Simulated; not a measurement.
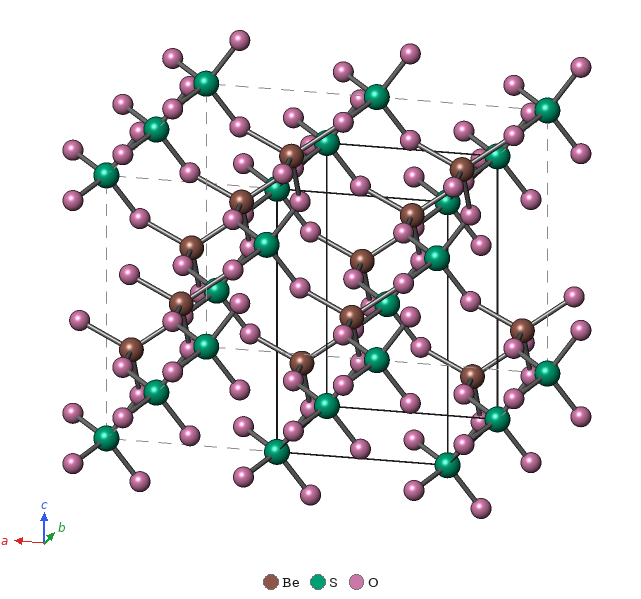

Drawn in the ball-and-stick manner and seen from a general direction. One conventional unit cell is drawn solid; the view covers 2×2×1 cells. A few atoms beyond the faces are included.

The composition is BeSO$_{4}$.

### What is S bonded to?

Four O in a tetrahedral arrangement.

### What does the coordination shell of Be look like?

Each Be has four O in a distorted tetrahedral arrangement.

### Describe the connectivity.

The bonds build a three-dimensional framework.

The cell started as a structure as deposited in the Crystallography Open Database. Earlier steps of the study may have refined or changed the cell and positions. It was the input of a calculation with the program.

At this level of theory the cell isn't at rest (compressed, at 5 GPa and force components up to 1.6 eV/Å), so its distances can differ from those at equilibrium, the more so the softer the solid.

Time and hardware: the run behind this (6 atoms in its input) took 61 s on 2 threads (processor not recorded). The program was a development build.
